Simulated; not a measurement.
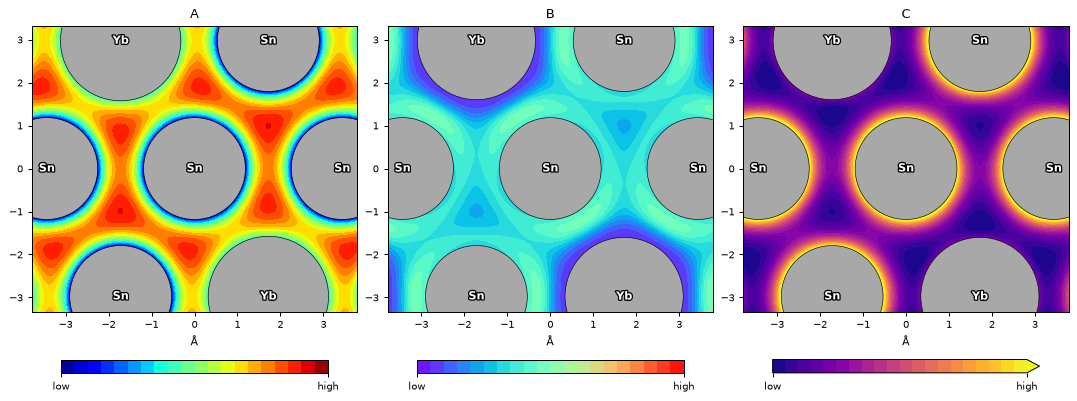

YbSn3: 3 fields on the (111) plane of the conventional cell, with unlabelled colour scales. Grey discs cover the atomic cores.

Space group Pm-3m; computed pressure about −9 GPa in this cell; no Hubbard U on the f states and no spin–orbit coupling; the program warned that a starting moment wasn't kept; spin-polarised, but the moments vanished.

All numbers below come from Kohn-Sham DFT of a periodic cell, LDA, built-in PAW.

Question: Match the panels to the quantities (electron localisation function, electrostatic potential energy of an electron and valence pseudo-density).

Answer: Panel A: electrostatic potential energy of an electron (low next to the atoms, rising into the space between them). Panel B: electron localisation function. Panel C: valence pseudo-density. From the grid: Yb–Sn (3.44 Å): ρ at the midpoint is about 0.11 e/Å³; the ELF is about 0.25 at the midpoint and 0.10 at its lowest between the atoms; no shared electron pair shows on this line.

Timing: the LDA band structure behind this (4 atoms in its input) took 21 s of wall time on 2 threads of Arm Neoverse V1, with a peak memory of 0.61 GiB. The host was shared with other jobs. The program was a development build.
